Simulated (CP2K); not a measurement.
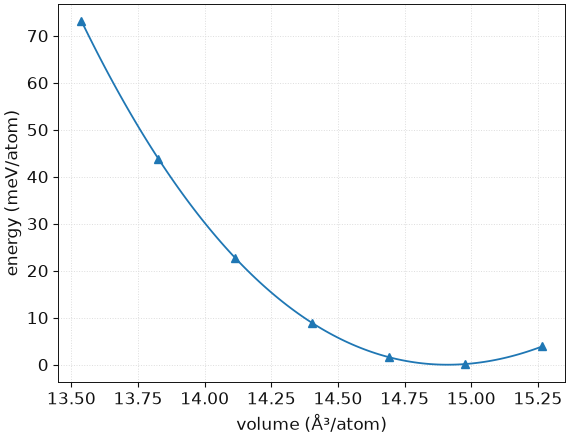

The figure shows the energy against volume for SiO₂, space group P4_12_12 (No. 92).

Starting cell:
```xyz
12
Lattice="4.9820 0.0000 0.0000 0.0000 4.9820 0.0000 0.0000 0.0000 6.9630" Properties=species:S:1:pos:R:3 pbc="T T T"
Si    3.9805    1.0015    5.2222
Si    3.4925    3.4925    3.4815
Si    1.0015    3.9805    1.7408
Si    1.4895    1.4895    0.0000
O     0.5155    1.1951    5.7227
O     1.2959    3.0065    0.5004
O     4.4665    3.7869    2.2412
O     3.6861    1.9755    3.9819
O     3.0065    1.2959    6.4626
O     3.7869    4.4665    4.7218
O     1.9755    3.6861    2.9811
O     1.1951    0.5155    1.2403
```

Method: DFT in Gaussian orbitals with a plane-wave density, no spin polarisation; energies at scaled volumes of the given cell, shape and fractions fixed, counted from the fit's minimum, third-order Birch-Murnaghan fit (CP2K 2026.2). Level: PBE.

```csv
setting,value
k mesh,6×6×4
occupations,Fermi–Dirac
smearing width,0.05 eV
potentials,GTH PBE with UZH TZVP basis
density cutoff,8163 eV
program settings,"ngrids 4, basis sets Si TZVP-MOLOPT-PBE-GTH-q4, basis sets O TZVP-MOLOPT-PBE-GTH-q6, cutoff ry 600 Ry, rel cutoff ry 60 Ry"
```

From this curve and the settings, what does the calculation give for the pressure at the same points?

The pressure falls from 18.35 GPa at volume 13.54 Å³/atom to −3.51 GPa at 15.27 Å³/atom, and changes sign near 14.91 Å³/atom.

```json
{"volume (Å³/atom)": "13.54", "pressure (GPa)": "18.35"}
{"volume (Å³/atom)": "13.83", "pressure (GPa)": "13.78"}
{"volume (Å³/atom)": "14.11", "pressure (GPa)": "9.61"}
{"volume (Å³/atom)": "14.40", "pressure (GPa)": "5.84"}
{"volume (Å³/atom)": "14.69", "pressure (GPa)": "2.41"}
{"volume (Å³/atom)": "14.98", "pressure (GPa)": "-0.70"}
{"volume (Å³/atom)": "15.27", "pressure (GPa)": "-3.51"}
```

Keep in mind: the atomic fractions, and in a volume scan the shape, are frozen while scaling, which makes layered, chain and framework solids too stiff.

Cost: the PBE equation of state behind this (12 atoms in its input) took 1.7 min of wall time on 8 threads of Intel Xeon 6975P-C (Granite Rapids). The host was shared with other jobs.
